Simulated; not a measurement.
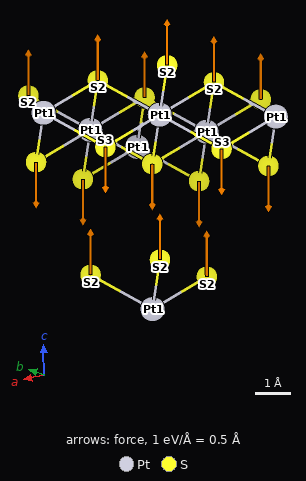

Starting geometry of a crystal of PtS₂ (a generated structure, set up in C2/m) (coarse preliminary run) with the computed forces as orange arrows. Style: ball-and-stick. Shown: the atoms within 5.0 Å of the atom that moves most (axes of the conventional cell (3 times the calculation's cell)), from a free direction. Lengths and directions refer to the drawn axes.

Case: Ni → Pt, O → S on all its sites, cell and atoms relaxed.

Computed with an electronic-structure code, DFT PBE+D3(BJ), scalar-relativistic, plane waves, PAW. Settings: plane-wave cutoff 420 eV; k-point mesh 8 × 8 × 4; occupations gaussian; smearing width 0.1 eV; no spin polarisation; cell and atoms relaxed; force threshold 0.05 eV/Å; at most 60 steps.

What follows when this structure is relaxed?

Answer. It isn't relaxed: the largest force vector, on S atoms, is 2.84 eV/Å. The atoms end up moving mostly along the starting forces (cosine between the two patterns 1.00). After 3 accepted moves (4 points after the start) the energy has fallen by 192 meV per atom. The largest force component goes from 2.8 to 0.0016 eV/Å. Pressure: 23.66 GPa at the start and −0.06 GPa at the end. At 1 point the geometry stayed and the basis and grid were re-selected for the new cell (energy shift of 0.2 meV per atom at most each time). The largest moves relative to the cell, 0.11 Å, are those of S2 and S3. S3 goes along −c. Pt stays in place. The drawn cell changes as follows: a = b 3.411 → 3.545 Å (+3.9 %), c 16.296 → 16.019 Å (−1.7 %); the volume changes by +6.2 %. Some distances before and after: Pt1–S2 2.276 → 2.390 Å. The space group stays C2/m (No. 12).

Time and hardware: the PBE+D3(BJ) cell relaxation behind this (3 atoms in its input) needed 27 s of wall time on one thread (processor not recorded). Command: `dft run input.yaml --threads 1 --pin off --max-ram 1331MiB --backend cpu --events-out ev --progress --plain --runs-dir out`. The program was a development build.
